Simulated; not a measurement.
# InAs: a failed or faulty run and its cure

System: InAs (F-43m, 32 atoms in the cell).
Method of run 1: DFT, PBE, plane waves, PAW, no spin polarisation.

The structure derives from a Materials Project entry. Some settings of this run were made unusual or wrong on purpose. Text and figures count atoms from 1; the logs count them from 0 in places.

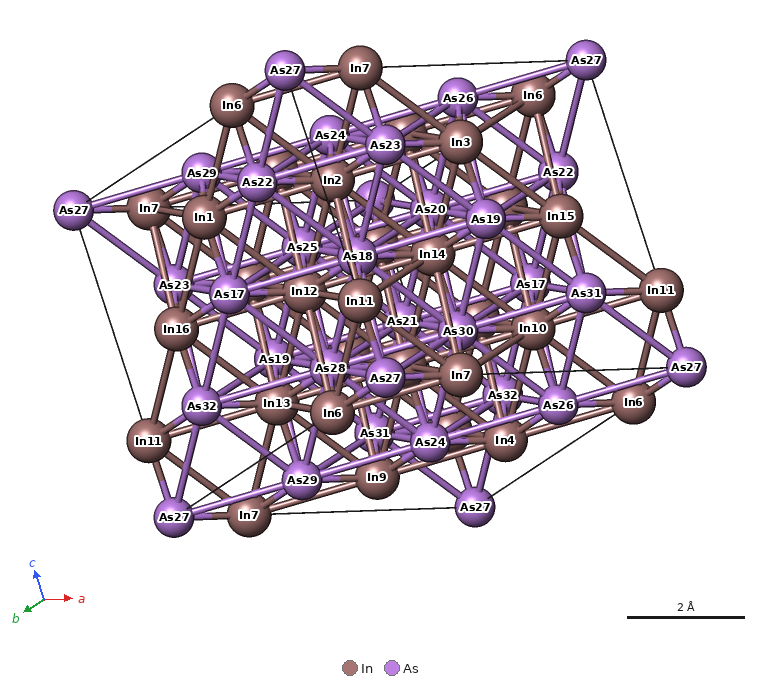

The structure (ball-and-stick view of the cell of the calculation, seen at an oblique angle; atoms are numbered from 1 in the order of the input). An atom can appear more than once, as a periodic image.

## Input, run 1
```yaml
crystal:
  lattice:
    - [3.27475921, -3.27475921, 3.27475921]
    - [3.27475921, 3.27475921, -3.27475921]
    - [-3.27475921, 3.27475921, 3.27475921]
  atoms:
    - { symbol: In, position: [0.0, 0.5, 0.75] }
    - { symbol: In, position: [0.25, 0.25, 0.75] }
    - { symbol: In, position: [0.5, 0.0, 0.75] }
    - { symbol: In, position: [0.75, 0.5, 0.0] }
    - { symbol: In, position: [0.75, 0.75, 0.75] }
    - { symbol: In, position: [0.0, 0.25, 0.0] }
    - { symbol: In, position: [0.25, 0.0, 0.0] }
    - { symbol: In, position: [0.5, 0.5, 0.25] }
    - { symbol: In, position: [0.5, 0.75, 0.0] }
    - { symbol: In, position: [0.75, 0.25, 0.25] }
    - { symbol: In, position: [0.0, 0.0, 0.25] }
    - { symbol: In, position: [0.25, 0.5, 0.5] }
    - { symbol: In, position: [0.25, 0.75, 0.25] }
    - { symbol: In, position: [0.5, 0.25, 0.5] }
    - { symbol: In, position: [0.75, 0.0, 0.5] }
    - { symbol: In, position: [0.0, 0.75, 0.5] }
    - { symbol: As, position: [0.0, 0.5, 0.5] }
    - { symbol: As, position: [0.25, 0.25, 0.5] }
    - { symbol: As, position: [0.5, 0.0, 0.5] }
    - { symbol: As, position: [0.75, 0.5, 0.75] }
    - { symbol: As, position: [0.75, 0.75, 0.5] }
    - { symbol: As, position: [0.0, 0.25, 0.75] }
    - { symbol: As, position: [0.25, 0.0, 0.75] }
    - { symbol: As, position: [0.5, 0.5, 0.0] }
    - { symbol: As, position: [0.5, 0.75, 0.75] }
    - { symbol: As, position: [0.75, 0.25, 0.0] }
    - { symbol: As, position: [0.0, 0.0, 0.0] }
    - { symbol: As, position: [0.25, 0.5, 0.25] }
    - { symbol: As, position: [0.25, 0.75, 0.0] }
    - { symbol: As, position: [0.5, 0.25, 0.25] }
    - { symbol: As, position: [0.75, 0.0, 0.25] }
    - { symbol: As, position: [0.0, 0.75, 0.25] }
basis:
  ecutwfc: 420
  xc_grid: 2
kpoints:
  mp_grid: { grid: [3, 3, 3], shift: [0.0, 0.0, 0.0] }
hamiltonian:
  xc: pbe
scf:
  occupations: { method: gaussian, width: 0.1 }
  max_iter: 50
output:
  forces: true
  eigenvalues: true
  stress: true
```

Launched with:
```bash
dft run input.yaml --threads 4 --pin off --max-ram 10240MiB --backend cpu --events-out ev --progress --plain --runs-dir out
```

Hardware: 4 threads of AMD EPYC (Zen 5), 32 GiB of memory available, shared host.

## Output, shortened to warnings, some set-up lines, iterations and results (run 1)
```
Basis set: ecut = 420 eV, 2731 PW (Γ), exchange–correlation on 80×80×80 points (8 copies of the dense FFT grid, shifted against one another)
Symmetry: 384 space group operations
k-points: 4 of 27 (time reversal used)
Initial density: superposition of atomic densities (neutral atoms: chi_scale 0, normalization atom), corrected by the library's trained network
[...]
SCF iter   1: F=—  HF=-164614.469258 eV  |F-HF|=—  |Δ(HF+E_count)|=         —  Δρ=3.82e-1  dr2=1.05e2  ethr=1.77e-3  ⟨swp⟩=24.5  Hψ=10483  notcnv=0  defer=13
SCF iter   2: F=—  HF=-164538.824056 eV  |F-HF|=—  |Δ(HF+E_count)|=    7.56e1  Δρ=1.93e-1  dr2=2.32e1  ethr=1.77e-3  ⟨swp⟩=8.8  Hψ=3879  notcnv=0  defer=137
SCF iter   3: F=—  HF=-164527.826811 eV  |F-HF|=—  |Δ(HF+E_count)|=    1.10e1  Δρ=4.10e-2  dr2=7.34e-1  ethr=1.77e-3  ⟨swp⟩=9.8  Hψ=3097  notcnv=0  defer=142
SCF iter   4: F=—  HF=-164528.513953 eV  |F-HF|=—  |Δ(HF+E_count)|=   6.87e-1  Δρ=6.85e-3  dr2=2.11e-2  ethr=1.64e-4  ⟨swp⟩=6.8  Hψ=3743  notcnv=0  defer=145
SCF iter   5: F=—  HF=-164528.460257 eV  |F-HF|=—  |Δ(HF+E_count)|=   5.37e-2  Δρ=3.82e-3  dr2=1.17e-2  ethr=4.70e-6  ⟨swp⟩=7.5  Hψ=4015  notcnv=0  defer=109
SCF iter   6: F=—  HF=-164528.452398 eV  |F-HF|=—  |Δ(HF+E_count)|=   7.86e-3  Δρ=4.49e-4  dr2=1.87e-4  ethr=2.62e-6  ⟨swp⟩=2.8  Hψ=2141  notcnv=0  defer=109
SCF iter   7: F=—  HF=-164528.452426 eV  |F-HF|=—  |Δ(HF+E_count)|=   2.78e-5  Δρ=7.94e-5  dr2=4.19e-6  ethr=4.18e-8  ⟨swp⟩=7.8  Hψ=4140  notcnv=0  defer=109
SCF iter   8: F=—  HF=-164528.452411 eV  |F-HF|=—  |Δ(HF+E_count)|=   1.52e-5  Δρ=2.32e-5  dr2=3.58e-7  ethr=9.35e-10  ⟨swp⟩=8.5  Hψ=4339  notcnv=0  defer=109
SCF iter   9: F=-164528.452411 eV  HF=-164528.452411 eV  |F-HF|=6.11e-10  |Δ(HF+E_count)|=   1.17e-7  Δρ=1.22e-6  dr2=7.56e-10  ethr=2.23e-11  ⟨swp⟩=55.2  Hψ=19104  notcnv=0
SCF 1 converged in 9 iterations: F = -164528.452411 eV  dr2 = 7.56e-10
SCF converged after 9 iterations
Free energy (F): -164528.452411 eV
Harris-Foulkes:  -164528.452411 eV  (|F-HF|=6.11e-10)
Internal energy: -164528.426720 eV  (E = F + TS)
E sigma→0 (E₀):  -164528.439565 eV
Entropy (-TS):   -0.025691 eV (-0.803 meV/atom)
Fermi energy:    71.765750 eV
--- Per-component energies (eV) ---
  E_band       = 16466.597458
  E_kinetic    = 8300.748645
  E_local      = -3219.764089  (includes V_loc(G=0)·N_el)
  E_nonlocal   = -3149.580964
  E_hartree    = 10128.412492
  E_xc         = -5533.608018
  E_vxc        = -3866.356949  (∫ρ·V_xc dr)
  E_paw        = -96507.244018  (= ΣΔE_a)
  E_vpaw       = -1855.272214  (= ΣTr[D̂ρ^β])
  E_aug_tail   = 0.000636  (compensation charges beyond the density's cutoff)
  E_ewald      = -74547.391404
  E_smearing   = -0.025691  (= −TS)
  E_closure    = -0.000000  (closes the sum)
  Σ components = -164528.452411   (vs F -164528.452411, Δ=0.00e0)
--- Forces (eV/Å), atoms counted from 1 ---
  atom   1  In    -0.00000000    -0.00000000    -0.00000000
  atom   2  In    -0.00000000    -0.00000000     0.00000000
  atom   3  In    -0.00000000    -0.00000000    -0.00000000
  atom   4  In    -0.00000000     0.00000000     0.00000000
  atom   5  In    -0.00000000     0.00000000     0.00000000
  atom   6  In    -0.00000000     0.00000000     0.00000000
  atom   7  In    -0.00000000    -0.00000000     0.00000000
  atom   8  In    -0.00000000    -0.00000000    -0.00000000
  atom   9  In    -0.00000000    -0.00000000    -0.00000000
  atom  10  In    -0.00000000    -0.00000000    -0.00000000
  atom  11  In    -0.00000000    -0.00000000    -0.00000000
  atom  12  In    -0.00000000    -0.00000000     0.00000000
  atom  13  In    -0.00000000    -0.00000000     0.00000000
  atom  14  In    -0.00000000    -0.00000000    -0.00000000
  atom  15  In    -0.00000000    -0.00000000     0.00000000
  atom  16  In    -0.00000000    -0.00000000    -0.00000000
  atom  17  As     0.00000000    -0.00000000     0.00000000
  atom  18  As     0.00000000    -0.00000000    -0.00000000
  atom  19  As     0.00000000    -0.00000000    -0.00000000
  atom  20  As     0.00000000    -0.00000000    -0.00000000
  atom  21  As     0.00000000    -0.00000000    -0.00000000
  atom  22  As     0.00000000    -0.00000000     0.00000000
  atom  23  As     0.00000000    -0.00000000     0.00000000
  atom  24  As     0.00000000    -0.00000000    -0.00000000
  atom  25  As     0.00000000    -0.00000000     0.00000000
  atom  26  As     0.00000000    -0.00000000    -0.00000000
  atom  27  As     0.00000000    -0.00000000     0.00000000
  atom  28  As     0.00000000    -0.00000000    -0.00000000
  atom  29  As     0.00000000    -0.00000000    -0.00000000
[...]
```

### What should be changed in this input?

A setting was made wrong on purpose: a lattice far too small (`crystal.lattice`). The atoms are squeezed together and the pressure is enormous. The program still converged; that alone doesn't make its numbers results for the intended system.

A run of the same system that converges differs from this input as follows (lines with − go, lines with + come):
```diff
-    - [3.27475921, -3.27475921, 3.27475921]
-    - [3.27475921, 3.27475921, -3.27475921]
-    - [-3.27475921, 3.27475921, 3.27475921]
+    - [6.1884005066, -6.1884005066, 6.1884005066]
+    - [6.1884005066, 6.1884005066, -6.1884005066]
+    - [-6.1884005066, 6.1884005066, 6.1884005066]
-  max_iter: 50
+  write_density: true
+  write_potential: true
+  elf: true
+  volumetric_format: npy
```

## Output, shortened to warnings, some set-up lines, iterations and results (run 2)
```
Basis set: ecut = 420 eV, 18533 PW (Γ), exchange–correlation on 144×144×144 points (8 copies of the dense FFT grid, shifted against one another)
Symmetry: 384 space group operations
k-points: 4 of 27 (time reversal used)
Initial density: superposition of atomic densities (neutral atoms: chi_scale 0, normalization atom), corrected by the library's trained network
[...]
SCF iter   1: F=—  HF=-167271.555868 eV  |F-HF|=—  |Δ(HF+E_count)|=         —  Δρ=2.53e-3  dr2=1.37e-1  ethr=1.77e-3  ⟨swp⟩=5.8  Hψ=3832  notcnv=0  defer=25
SCF iter   2: F=—  HF=-167271.500795 eV  |F-HF|=—  |Δ(HF+E_count)|=   5.51e-2  Δρ=1.21e-3  dr2=2.50e-2  ethr=3.07e-5  ⟨swp⟩=2.0  Hψ=1814  notcnv=0  defer=35
SCF iter   3: F=—  HF=-167271.497841 eV  |F-HF|=—  |Δ(HF+E_count)|=   2.95e-3  Δρ=4.13e-4  dr2=3.14e-3  ethr=5.58e-6  ⟨swp⟩=3.0  Hψ=1497  notcnv=0  defer=35
SCF iter   4: F=—  HF=-167271.498980 eV  |F-HF|=—  |Δ(HF+E_count)|=   1.14e-3  Δρ=1.93e-4  dr2=5.77e-4  ethr=7.00e-7  ⟨swp⟩=2.0  Hψ=1166  notcnv=0  defer=35
SCF iter   5: F=—  HF=-167271.499683 eV  |F-HF|=—  |Δ(HF+E_count)|=   7.03e-4  Δρ=4.66e-5  dr2=2.26e-5  ethr=1.29e-7  ⟨swp⟩=3.0  Hψ=1793  notcnv=0  defer=35
SCF iter   6: F=—  HF=-167271.499208 eV  |F-HF|=—  |Δ(HF+E_count)|=   4.76e-4  Δρ=2.37e-5  dr2=3.80e-6  ethr=5.04e-9  ⟨swp⟩=2.0  Hψ=1817  notcnv=0  defer=35
SCF iter   7: F=—  HF=-167271.499214 eV  |F-HF|=—  |Δ(HF+E_count)|=   5.87e-6  Δρ=5.89e-6  dr2=2.59e-7  ethr=8.48e-10  ⟨swp⟩=2.0  Hψ=1817  notcnv=0  defer=35
SCF iter   8: F=-167271.499214 eV  HF=-167271.499214 eV  |F-HF|=1.11e-8  |Δ(HF+E_count)|=   1.99e-7  Δρ=1.23e-6  dr2=1.14e-8  ethr=2.23e-11  ⟨swp⟩=13.8  Hψ=7803  notcnv=0
SCF 1 converged in 8 iterations: F = -167271.499214 eV  dr2 = 1.14e-8
SCF converged after 8 iterations
Free energy (F): -167271.499214 eV
Harris-Foulkes:  -167271.499214 eV  (|F-HF|=1.11e-8)
Internal energy: -167271.490920 eV  (E = F + TS)
E sigma→0 (E₀):  -167271.495067 eV
Entropy (-TS):   -0.008294 eV (-0.259 meV/atom)
Fermi energy:    7.001561 eV
--- Per-component energies (eV) ---
  E_band       = -5332.870191
  E_kinetic    = 5524.141039
  E_local      = -53877.025380  (includes V_loc(G=0)·N_el)
  E_nonlocal   = -4854.255372
  E_hartree    = 25935.548044
  E_xc         = -4701.755163
  E_vxc        = -2843.040534  (∫ρ·V_xc dr)
  E_paw        = -95849.379756  (= ΣΔE_a)
  E_vpaw       = -1153.768055  (= ΣTr[D̂ρ^β])
  E_aug_tail   = 0.000550  (compensation charges beyond the density's cutoff)
  E_ewald      = -39448.764882
  E_smearing   = -0.008294  (= −TS)
  E_closure    = -0.000000  (closes the sum)
  Σ components = -167271.499214   (vs F -167271.499214, Δ=0.00e0)
--- Forces (eV/Å), atoms counted from 1 ---
  atom   1  In    -0.00000000     0.00000000     0.00000000
  atom   2  In    -0.00000000    -0.00000000     0.00000000
  atom   3  In    -0.00000000    -0.00000000     0.00000000
  atom   4  In    -0.00000000     0.00000000     0.00000000
  atom   5  In    -0.00000000     0.00000000    -0.00000000
  atom   6  In    -0.00000000     0.00000000     0.00000000
  atom   7  In    -0.00000000    -0.00000000     0.00000000
  atom   8  In    -0.00000000    -0.00000000     0.00000000
  atom   9  In    -0.00000000    -0.00000000     0.00000000
  atom  10  In    -0.00000000    -0.00000000    -0.00000000
  atom  11  In    -0.00000000     0.00000000     0.00000000
  atom  12  In    -0.00000000    -0.00000000     0.00000000
  atom  13  In    -0.00000000    -0.00000000     0.00000000
  atom  14  In    -0.00000000    -0.00000000     0.00000000
  atom  15  In    -0.00000000     0.00000000     0.00000000
  atom  16  In    -0.00000000     0.00000000     0.00000000
  atom  17  As     0.00000000    -0.00000000    -0.00000000
  atom  18  As     0.00000000    -0.00000000     0.00000000
  atom  19  As     0.00000000     0.00000000    -0.00000000
  atom  20  As     0.00000000    -0.00000000    -0.00000000
  atom  21  As     0.00000000    -0.00000000    -0.00000000
  atom  22  As     0.00000000    -0.00000000    -0.00000000
  atom  23  As     0.00000000    -0.00000000    -0.00000000
  atom  24  As     0.00000000    -0.00000000    -0.00000000
  atom  25  As     0.00000000    -0.00000000    -0.00000000
  atom  26  As     0.00000000    -0.00000000    -0.00000000
  atom  27  As     0.00000000    -0.00000000     0.00000000
  atom  28  As     0.00000000    -0.00000000    -0.00000000
  atom  29  As     0.00000000    -0.00000000    -0.00000000
[...]
```

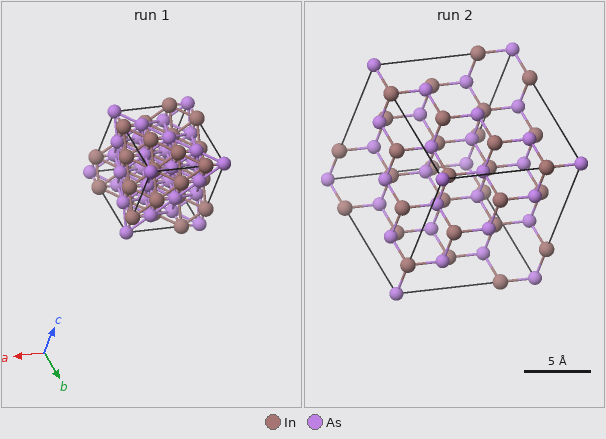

The two input geometries at one scale (ball-and-stick view of the cell of the calculation, seen at an oblique angle). No atom moves by more than 0.005 Å relative to the cell. The drawn cell changes as follows: a = b = c 5.672 → 10.719 Å (+89.0 %); the volume changes by +574.8 %. Among the contacts that change: As–As 2.316 → 4.376 Å, In–In 2.316 → 4.376 Å, As–In 1.418 → 2.680 Å.

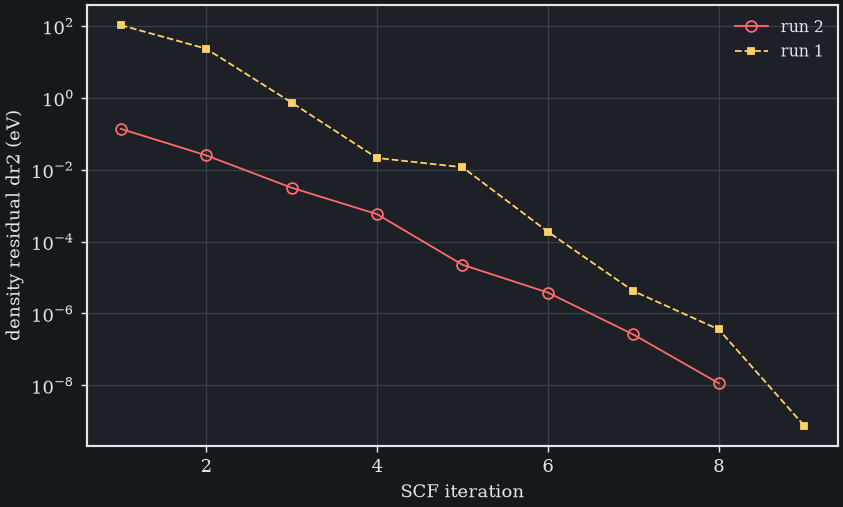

Convergence of the two runs: density residual dr2 against the SCF iteration. Run 2 takes 8 iterations in all, and run 1 takes 9.

## The two runs side by side

| quantity | run 1 | run 2 |
| --- | --- | --- |
| outcome | converged | converged |
| free energy per atom (eV) | −5141.5141 | −5227.2344 |
| energy per atom, smearing taken to zero (eV) | −5141.5137 | −5227.2342 |
| gap on the mesh (eV) | 0.00 | 0.00 |
| pressure (GPa) | 5737.75 | −0.03 |
| volume per atom (Å³) | 4.39 | 29.62 |
| largest force (eV/Å) | 0.000 | 0.000 |
| SCF iterations | 9 | 8 |
| irreducible k-points | 4 | 4 |
| plane waves at Γ | 2731 | 18533 |
| wall time (shared host) | 6.4 s | 14 s |

With the same functional and potentials, run 2 lies 85720.2 meV per atom lower. The pressure goes from 5737.75 to −0.03 GPa. The volume per atom goes from 4.39 to 29.62 Å³. The SCF takes 8 iterations against 9. The plane waves at Γ go from 2731 to 18533. On the same kind of shared host run 2 took about 2.3 times as long.
